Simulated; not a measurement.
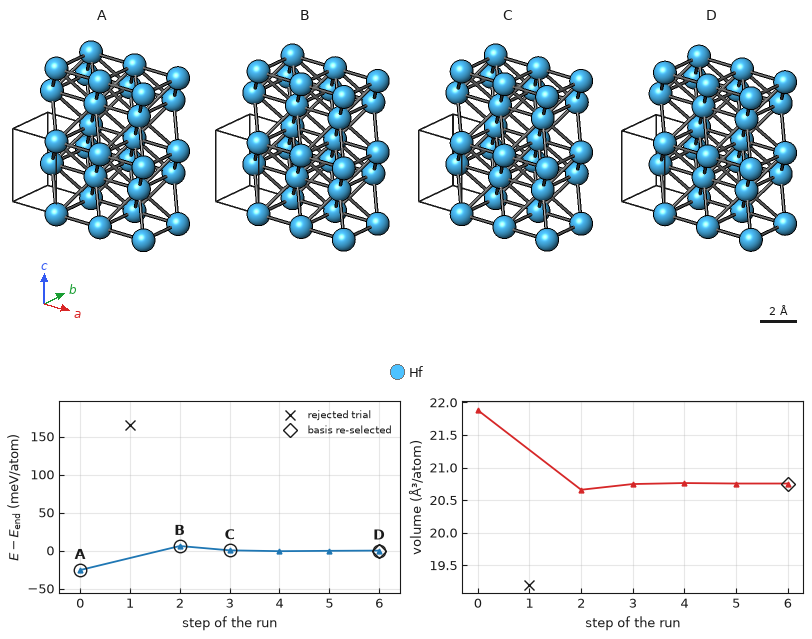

Frames of a relaxation of a crystal of Hf (set up in P-1), marked on the history of the run. The picture is a ball-and-stick view of the cell of the calculation, repeated 3 × 2 × 2 with one cell outlined, seen from a free direction.

The run lets cell and atoms move, from this start: all atoms moved at random, sigma 0.1 A a component.

These are results of Kohn-Sham DFT of a periodic cell, PBE, built-in PAW, not measurements.

The input:
```yaml
crystal:
  lattice:
    - [0.0, -2.22, -2.22]
    - [0.0, 2.22, -2.22]
    - [4.44, 0.0, 0.0]
  atoms:
    - { symbol: Hf, position: [0.51381984, 0.48086227, 0.50614217] }
    - { symbol: Hf, position: [0.98618016, 0.01913773, 0.99385783] }
hamiltonian:
  xc: pbe
  pseudopotentials: { kind: paw }
kpoints:
  mp_grid: { grid: [9, 9, 6] }
scf:
  occupations: { method: fermi_dirac, width: 0.05 }
output:
  forces: true
  stress: true
  eigenvalues: true
relax:
  f_tol: 0.01
  max_steps: 40
  cell: { stress_tol: 0.05, p_target: 10.0 }
```

Run as
```bash
dft run input.yaml --threads 2 --pin off --max-ram 5632MiB --backend cpu --events-out ev --progress --plain --runs-dir out
```

What happens along the run?

Answer. Over 4 accepted moves (6 points after the start) the energy rises by 25.6 meV per atom. With the target pressure of 10 GPa, the enthalpy E + pV changes by −44.7 meV per atom. The largest force component goes from 0.47 to under 0.0001 eV/Å. The pressure goes from 3.73 to 9.99 GPa. The line search rejected the trial step at point 1 of the run, counted from 0. At 1 point the geometry stayed and the basis and grid were re-selected for the new cell (energy shift of 0.3 meV per atom at most each time). The largest moves relative to the cell, 0.078 Å, are those of Hf atoms. The drawn cell changes as follows: a = b 3.140 → 3.103 Å (−1.2 %), c 4.440 → 4.312 Å (−2.9 %); the volume changes by −5.1 %. Near-neighbour distances that change, for instance: Hf–Hf 3.282 → 3.076 Å, Hf–Hf 3.208 → 3.076 Å, Hf–Hf 3.165 → 3.076 Å, Hf–Hf 2.998 → 3.076 Å. Within 0.06 Å the space group is C2/m at the start and I4/mmm at the end; at a tighter tolerance small leftover displacements or strains of the cell lower it. Cost: 65 s on 2 threads of Arm Neoverse V1, with other jobs on the host, peak memory 0.53 GiB. From step 0 to 2: Hf atoms move most (0.08 Å), volume −5.6 %, energy +31.6 meV per atom. From step 2 to 3: volume +0.4 %, energy −5.7 meV per atom. From step 3 to 6: energy −0.3 meV per atom.

| step | E − E(0), meV/atom | largest force component, eV/Å | pressure, GPa | volume, Å³/atom | note |
| --- | --- | --- | --- | --- | --- |
| 0 | 0.00 | 0.4657 | 3.73 | 21.882 |  |
| 1 | 191.15 | 0.5799 | 21.61 | 19.205 | rejected |
| 2 | 31.65 | 0.0093 | 10.58 | 20.660 |  |
| 3 | 25.95 | 0.0009 | 10.03 | 20.748 |  |
| 4 | 24.84 | 0.0000 | 9.95 | 20.763 |  |
| 5 | 25.29 | 0.0000 | 10.00 | 20.756 |  |
| 6 | 25.61 | 0.0000 | 9.99 | 20.756 | same geometry, new basis |
